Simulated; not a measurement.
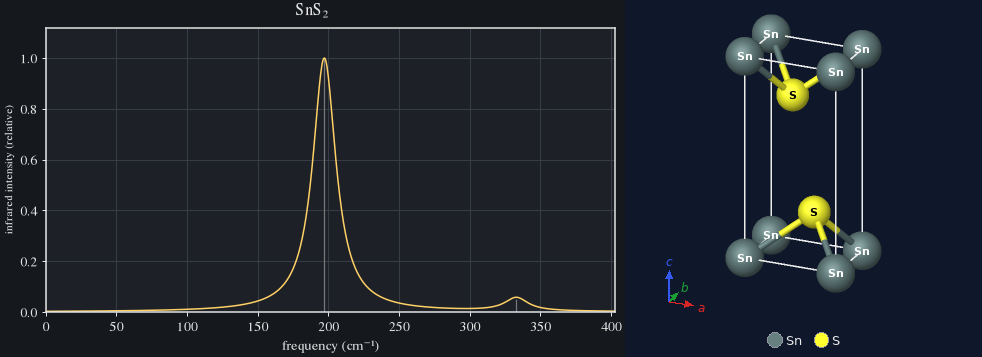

The picture above shows the infrared spectrum of the zone-centre phonons for SnS₂, space group P-3m1 (No. 164). Lines are broadened by Lorentzians of 20 cm⁻¹ full width; the spectrum is scaled to its strongest line. These are zero-field (TO) frequencies; inactive modes don't show. The conventional cell is drawn beside the plot.

Structure:
```cif
data_structure
_symmetry_space_group_name_H-M 'P 1'
_symmetry_Int_Tables_number 1
_cell_length_a 3.6871
_cell_length_b 3.6871
_cell_length_c 6.1410
_cell_angle_alpha 90.000
_cell_angle_beta 90.000
_cell_angle_gamma 120.000
_cell_volume 72.30
loop_
_atom_site_label
_atom_site_type_symbol
_atom_site_fract_x
_atom_site_fract_y
_atom_site_fract_z
_atom_site_occupancy
Sn1 Sn 0.00000 0.00000 0.00000 1
S1 S 0.66667 0.33333 0.24077 1
S2 S 0.33333 0.66667 0.75923 1
```

Computed with an electronic-structure code: infrared-active and silent optical phonons at the zone centre of an insulator with atoms at rest in the given cell, intensity summed over the level, zero macroscopic field, imaginary frequencies are negative; PAW. Level: PBE, no spin polarisation.

wave cutoff 420 eV; k mesh 12×12×6; occupations fixed; pressure 1 GPa.

Which are the strongest infrared lines?

Answer. The strongest infrared line is at 197.1 cm⁻¹, and no other reaches 6 % of it.

Keep in mind: weakly bound, no dispersion correction.

Run time: the PBE phonon run behind this needed 7.6 min on one thread of Arm Neoverse V1, with a peak memory of 1.4 GiB. The command was `dft run input.yaml --threads 1 --pin off --max-ram 3072MiB --backend cpu --events-out ev --progress --plain --runs-dir out`. The host was shared, so the time is rough. The program was a development build.
